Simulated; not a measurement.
# Band-structure calculation, with input and output: TaAlO₄

- system: TaAlO₄ (P2/m, 6 atoms in the cell)
- method: DFT, PBE, plane waves, PAW, no spin polarisation

The structure derives from a Materials Project entry. The geometry comes from this level: r2SCAN (a point of a series of strains). It belongs to a series of runs on one base structure; here: shear_xy strain -2.5%. Figures and captions count atoms from 1; the log counts them from 0 in places.

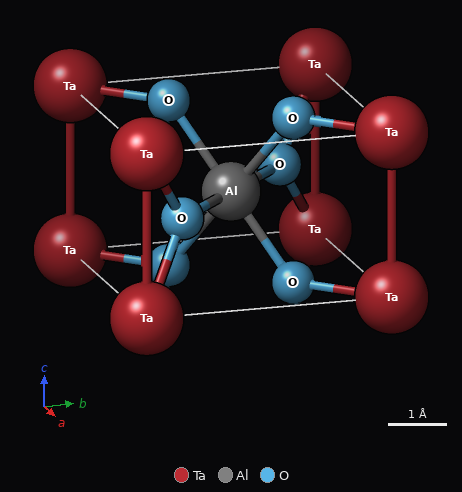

Fig. 1: The input geometry (ball-and-stick view of the cell of the calculation, seen slightly off an axis). Near neighbours in the crystal (not all of them lie inside the picture): Ta has 6 O at 1.97 to 1.99 Å and 2 Ta at 2.99 Å; Al has 6 O at 1.93 to 1.94 Å; O has 2 Al at 1.93 Å and 1 Ta at 1.97 Å; O has 1 Al at 1.94 Å and 2 Ta at 1.99 Å.

### Key numbers

```csv
quantity,value
outcome,converged
space group (tolerance 0.01 Å),P2/m (10)
electrons treated,40
free energy,−12746.7374 eV
Fermi energy,10.438 eV
gap on the k-point mesh,1.98 eV
pressure,6.55 GPa
largest force (length of the vector),0.167 eV/Å
hardware,"4 threads of Arm Neoverse V1, 24 GiB of memory available, shared host"
wall time,3.4 s (CPU time 12 s)
peak memory,0.42 GiB
```

### Notes

Spin–orbit coupling is left out, which matters for Ta. The cell is under a pressure of 6.6 GPa at this level, so it is not at its volume of zero pressure.

### The input
```yaml
crystal:
  lattice:
    - [3.2299355261, -3.2873920957, 0.0]
    - [3.1497099809, 3.2086034737, 0.0]
    - [0.0, 0.0, 2.9871339751]
  atoms:
    - { symbol: Ta, position: [0.0, 0.0, 0.0] }
    - { symbol: Al, position: [0.5, 0.5, 0.5] }
    - { symbol: O, position: [0.6880335282, 0.6956078014, 0.0] }
    - { symbol: O, position: [0.803170154, 0.2060143875, 0.5] }
    - { symbol: O, position: [0.196829846, 0.7939856125, 0.5] }
    - { symbol: O, position: [0.3119664718, 0.3043921986, 0.0] }
kpoints:
  mp_grid: { grid: [6, 6, 8] }
  band_path:
    path:
      - [0.0, 0.0, 0.0]
      - [-0.5, 0.5, 0.0]
      - [-0.4911246794, 0.5088753206, 0.0]
      - [0.4911246794, 0.4911246794, 0.0]
      - [0.0, 0.0, 0.5]
      - [0.4911246794, 0.4911246794, 0.5]
      - [-0.4911246794, 0.5088753206, 0.5]
      - [-0.5, 0.5, 0.5]
      - [0.0, 0.5, 0.0]
    npoints: 1
hamiltonian:
  xc: pbe
scf:
  occupations: { method: fermi_dirac, width: 0.02 }
  n_extra_bands: 5
output:
  forces: true
  stress: true
  eigenvalues: true
```

Launched with:
```bash
dft run input.yaml --threads 4 --pin off --max-ram 4608MiB --backend cpu --events-out ev --progress --plain --runs-dir out
```

### What the program printed
```
scf.n_extra_bands = 5 over 20 filled bands (N_el = 40.0): the run solves 25 bands
Engine: dft, aarch64-unknown-linux-gnu
Pseudopotentials: kind: paw
Pseudopotential: Ta, paw, valence charge 13, recommended cutoff 420 eV (normal), Ta.paw
Pseudopotential: Al, paw, valence charge 3, recommended cutoff 420 eV (normal), Al.paw
Pseudopotential: O, paw, valence charge 6, recommended cutoff 420 eV (normal), O.paw
Functional definition: PBE
  parameter kappa = 0.804
  parameter beta = 0.06672455060314922
  exchange = pbe_x(kappa = kappa, mu = beta*pi^2/3)
  correlation = pbe_c(beta = beta)
Crystal: 6 atoms, lattice volume = 61.887 Å³
Basis set: ecut = 420 eV, 1201 PW (Γ), exchange–correlation on 64×64×40 points (8 copies of the dense FFT grid, shifted against one another)
Bands: 25, of which v1, the nominal top of the filled ones, is band 20 counted from 1 (19 counted from 0)
Symmetry: 4 space group operations
Space group: P2/m (ITA 10), of the structure as read, at distance tolerance 4.0e-5 Å
k-points: 100 of 288
Non-local potential: Ta, projectors of the file, l = 0: 3, l = 1: 2, l = 2: 2, l = 3: 1
Non-local potential: Al, projectors of the file, l = 0: 2, l = 1: 2, l = 2: 1
Non-local potential: O, projectors of the file, l = 0: 2, l = 1: 2, l = 2: 1
PAW form: soft (Blöchl's): semilocal exchange-correlation on the pseudo side does not see the compensation charge
PAW one-centre angular grid: Ta, 590 points (default); XC on 64 Gauss nodes
PAW one-centre angular grid: Al, 110 points (default); XC on 64 Gauss nodes
PAW one-centre angular grid: O, 110 points (default); XC on 64 Gauss nodes
Initial density: superposition of atomic densities (neutral atoms: chi_scale 0, normalization atom), corrected by the library's trained network
Initial wavefunctions: pseudopotential atomic-orbital guess
Functional: x = pbe(κ = 0.804, μ = 0.2195149727645171), c = pbe(β = 0.06672455060314922)
SCF iter   1: F=—  HF=-12746.745935 eV  |F-HF|=—  |Δ(HF+E_count)|=         —  Δρ=6.54e-3  dr2=3.35e-2  ethr=1.77e-3  ⟨swp⟩=6.5  Hψ=12388  notcnv=0
preconditioner: auto → Resta (q_TF=auto, 2.537 Å⁻¹)  ε∞=5.4  [insulator: Δε(μ)=2.125 eV  Ē_g=12.711 eV  σ=0.020 eV  W_gap=1.00  n_scr=18 (ndim 8)  ℏωp=26.7 eV  f_vac=0.000  D(μ)=0.00/eV (n_scr^D=0)  ε∞_Penn≈5.4]
SCF iter   2: F=—  HF=-12746.739037 eV  |F-HF|=—  |Δ(HF+E_count)|=   6.90e-3  Δρ=3.51e-3  dr2=5.74e-3  ethr=8.38e-5  ⟨swp⟩=2.1  Hψ=3909  notcnv=0  defer=100
SCF iter   3: F=—  HF=-12746.737711 eV  |F-HF|=—  |Δ(HF+E_count)|=   1.33e-3  Δρ=1.35e-3  dr2=1.33e-3  ethr=1.44e-5  ⟨swp⟩=2.1  Hψ=3951  notcnv=0  defer=100
SCF iter   4: F=—  HF=-12746.737408 eV  |F-HF|=—  |Δ(HF+E_count)|=   3.03e-4  Δρ=3.50e-4  dr2=6.49e-5  ethr=3.32e-6  ⟨swp⟩=2.1  Hψ=3716  notcnv=0  defer=100
SCF iter   5: F=—  HF=-12746.737405 eV  |F-HF|=—  |Δ(HF+E_count)|=   3.11e-6  Δρ=6.93e-5  dr2=2.50e-6  ethr=1.62e-7  ⟨swp⟩=2.8  Hψ=4797  notcnv=0  defer=100
SCF iter   6: F=—  HF=-12746.737406 eV  |F-HF|=—  |Δ(HF+E_count)|=   1.05e-6  Δρ=5.90e-5  dr2=1.74e-6  ethr=6.24e-9  ⟨swp⟩=2.0  Hψ=3978  notcnv=0  defer=100
SCF iter   7: F=-12746.737405 eV  HF=-12746.737405 eV  |F-HF|=2.03e-8  |Δ(HF+E_count)|=   3.24e-7  Δρ=1.11e-5  dr2=5.53e-8  ethr=2.50e-10  ⟨swp⟩=8.6  Hψ=12050  notcnv=0
SCF 1 converged in 7 iterations: F = -12746.737405 eV  dr2 = 5.53e-8
  greatest PAW one-centre occupation: 0.999 electrons in one spin orbital (limit 2), on the Ta atom at site 0 (counted from 0), in its partial waves of l = 0
NSCF: frozen V_eff on 9 k-points
SCF converged after 7 iterations
Free energy (F): -12746.737405 eV
Harris-Foulkes:  -12746.737405 eV  (|F-HF|=2.03e-8)
Internal energy: -12746.737405 eV  (E = F + TS)
E sigma→0 (E₀):  -12746.737405 eV
Fermi energy:    10.437520 eV
--- Per-component energies (eV) ---
  E_band       = -183.654380
  E_kinetic    = 1097.801909
  E_local      = -2244.314817  (includes V_loc(G=0)·N_el)
  E_nonlocal   = 214.898938
  E_hartree    = 810.704983
  E_xc         = -555.319955
  E_vxc        = -612.332511  (∫ρ·V_xc dr)
  E_paw        = -9497.706855  (= ΣΔE_a)
  E_vpaw       = -261.127740  (= ΣTr[D̂ρ^β])
  E_aug_tail   = 0.009925  (compensation charges beyond the density's cutoff)
  E_ewald      = -2572.811534
  E_smearing   = -0.000000  (= −TS)
  E_closure    = 0.000000  (closes the sum)
  Σ components = -12746.737405   (vs F -12746.737405, Δ=0.00e0)
--- Forces (eV/Å), atoms counted from 1 ---
  atom   1  Ta     0.00000000     0.00000000     0.00000000
  atom   2  Al     0.00000000     0.00000000     0.00000000
  atom   3  O     -0.08979818     0.00682639     0.00000000
  atom   4  O      0.00652189     0.16651270     0.00000000
  atom   5  O     -0.00652189    -0.16651270     0.00000000
  atom   6  O      0.08979818    -0.00682639     0.00000000
  max |Σ_I F_I| component: 1.39e-17 eV/Å
--- Stress (GPa, compression-positive) ---
        6.629934       1.424963       0.000000
        1.424967       6.547743       0.000000
        0.000000       0.000000       6.479390
  P = ⅓ Tr σ = 6.5524 GPa (65.524 kbar)
--- Band table (eV; the first three rows and the last of 100) ---
  k-point 0: bands = ["-58.5247", "-25.1951", "-24.9901", "-24.9312", "-9.7052", "-7.9209", "-7.6501", "-6.8438", "2.2141", "4.1629", "4.2158", "4.3596", "5.4011", "6.5741", "6.8530", "7.3391", "8.2187", "8.9075", "9.0319", "9.4462", "11.4294", "13.7590", "14.4857", "15.3982", "18.0472"]
  k-point 1: bands = ["-58.5197", "-25.1701", "-25.0513", "-24.9812", "-9.4993", "-7.8519", "-7.8099", "-6.8013", "2.4630", "4.1190", "4.2289", "4.3756", "5.9665", "6.1082", "6.4356", "7.2664", "7.5919", "8.7651", "8.9408", "9.2936", "11.9621", "13.8030", "14.3310", "16.0783", "17.9284"]
  k-point 2: bands = ["-58.5076", "-25.3302", "-25.1091", "-24.9596", "-8.9824", "-8.1864", "-7.7081", "-6.6946", "3.0584", "4.0834", "4.1045", "4.9119", "5.5186", "5.5570", "6.3824", "6.6975", "7.1340", "8.4167", "8.7344", "8.7840", "12.9522", "13.9222", "14.0186", "17.4245", "17.6729"]
  k-point 99: bands = ["-58.4902", "-25.6996", "-25.0240", "-24.9331", "-8.8169", "-7.8578", "-7.6176", "-6.6313", "3.2280", "3.2707", "3.3958", "4.6506", "4.8838", "5.1706", "7.1890", "7.8611", "8.1436", "8.1600", "8.5463", "8.8282", "13.0127", "13.1714", "14.2373", "17.9814", "18.8616"]
```

### File bands.tsv
```
# k_distance	band_0	band_1	band_2	band_3	band_4	band_5	band_6	band_7	band_8	band_9	band_10	band_11	band_12	band_13	band_14	band_15	band_16	band_17	band_18	band_19	band_20	band_21	band_22	band_23	band_24
# fermi_ev = 10.437520
# lock_threshold_ev = 1e-6
# [0, 0, 0] at k_distance = 0.000000
# [-0.5, 0.5, 0] at k_distance = 0.967461
# [-0.4911246794, 0.5088753206, 0] at k_distance = 0.984947
# [0.4911246794, 0.4911246794, 0] at k_distance = 2.324100
# [0, 0, 0.5] at k_distance = 3.753218
# [0.4911246794, 0.4911246794, 0.5] at k_distance = 4.720837
# [-0.4911246794, 0.5088753206, 0.5] at k_distance = 6.059990
# [-0.5, 0.5, 0.5] at k_distance = 6.077476
# [0, 0.5, 0] at k_distance = 7.330842
# levels_relative_to = fermi_ev
# free_energy_ev = -12746.737405
# largest_residual_norms_ev = 7.573e-4 1.418e-4 1.622e-4 1.623e-4 5.958e-4 6.087e-4 5.087e-4 7.645e-4 8.734e-4 9.341e-4 9.970e-4 8.149e-4 7.694e-4 5.897e-4 8.925e-4 9.682e-4 9.793e-4 5.217e-4 9.041e-4 6.132e-4 5.900e-4 6.773e-4 1.031e-3 2.523e-3 1.387e-3
0.000000	-68.962268	-35.632571	-35.427648	-35.368706	-20.142704	-18.358459	-18.087643	-17.281354	-8.223442	-6.274574	-6.221725	-6.077897	-5.036427	-3.863380	-3.584530	-3.098457	-2.218804	-1.530068	-1.405570	-0.991351	0.991872	3.321444	4.048174	4.960634	7.609694
0.967461	-68.962201	-35.637538	-35.433009	-35.368269	-19.651439	-18.696295	-18.247216	-17.422501	-8.229272	-6.211735	-6.155491	-5.074394	-4.165115	-3.983109	-3.363369	-3.226891	-2.659316	-2.383197	-2.210272	-1.954780	1.326569	3.392486	4.415214	5.866673	8.057422
0.984947	-68.962200	-35.637534	-35.433005	-35.368269	-19.651639	-18.695506	-18.247092	-17.423560	-8.227999	-6.210156	-6.155431	-5.076415	-4.164285	-3.982292	-3.370464	-3.219333	-2.659504	-2.386438	-2.205790	-1.959653	1.326355	3.391874	4.414466	5.869272	8.057348
2.324100	-68.962200	-35.637534	-35.433005	-35.368269	-19.651639	-18.695506	-18.247092	-17.423560	-8.227999	-6.210156	-6.155431	-5.076415	-4.164285	-3.982292	-3.370464	-3.219333	-2.659504	-2.386438	-2.205790	-1.959653	1.326355	3.391874	4.414466	5.869272	8.057348
3.753218	-68.927839	-36.139040	-35.458167	-35.366334	-19.134859	-18.416554	-18.217119	-16.970951	-7.105455	-6.479443	-5.998895	-5.769592	-5.608887	-4.300067	-4.258490	-3.627913	-3.617785	-3.537930	-1.935051	-1.900922	3.297784	3.646689	3.678074	7.503958	8.072285
4.720837	-68.927761	-36.137158	-35.461560	-35.370635	-19.254374	-18.294469	-18.055239	-17.070140	-7.229270	-7.145355	-7.039725	-5.786015	-5.553803	-5.266701	-3.249434	-2.577370	-2.295116	-2.277628	-1.895683	-1.609656	2.574788	2.733755	3.799701	7.544436	8.427762
6.059990	-68.927761	-36.137158	-35.461560	-35.370635	-19.254374	-18.294469	-18.055239	-17.070140	-7.229270	-7.145355	-7.039725	-5.786015	-5.553803	-5.266701	-3.249434	-2.577370	-2.295116	-2.277628	-1.895683	-1.609656	2.574788	2.733755	3.799700	7.544436	8.427762
6.077476	-68.927761	-36.137156	-35.461562	-35.370636	-19.254465	-18.295323	-18.055109	-17.068846	-7.209527	-7.166777	-7.041703	-5.786879	-5.553677	-5.266924	-3.248523	-2.576452	-2.293940	-2.277528	-1.891255	-1.609320	2.575131	2.733903	3.799797	7.543883	8.424084
7.330842	-68.962226	-35.635783	-35.430724	-35.368419	-19.624427	-18.869002	-18.020101	-17.568151	-7.896924	-6.168528	-5.871274	-5.040516	-4.433617	-4.330947	-3.479332	-3.194088	-3.121445	-2.516978	-1.868039	-1.693350	1.348847	3.139473	3.866222	7.020227	7.350520
```

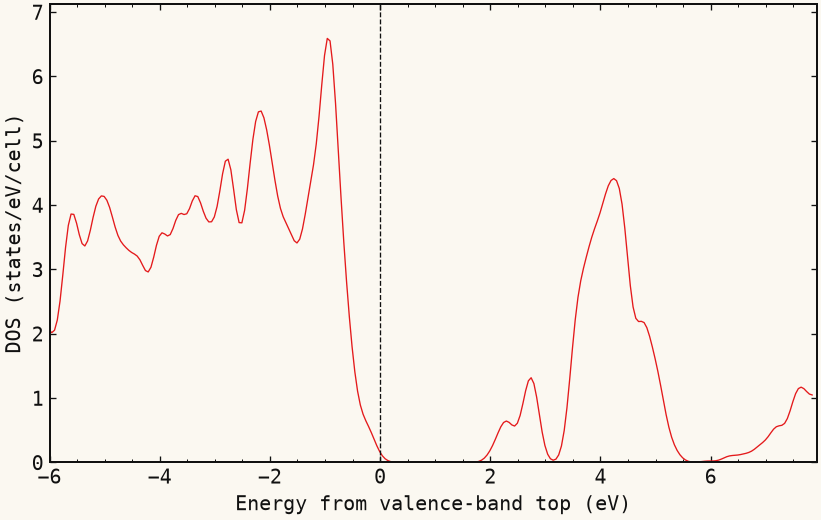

Fig. 2: Density of states (the curve is built from the levels of the k mesh with Gaussians 0.3 eV wide, which also blur the band edges), with energies from the valence-band top. There is a gap of 1.98 eV on the k-point mesh. Small ripples come from the finite k-point mesh.

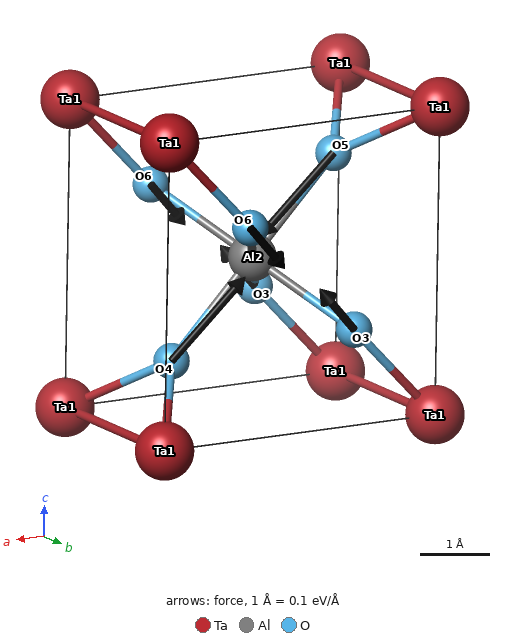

Fig. 3: Forces on the atoms as black arrows (ball-and-stick view of the cell of the calculation, set on other vectors, seen at an oblique angle; atoms are numbered from 1 in the order of the input). The largest act on O4, O5 (0.17 eV/Å); O3, O6 (0.09 eV/Å). The geometry is not a stationary point of this energy.
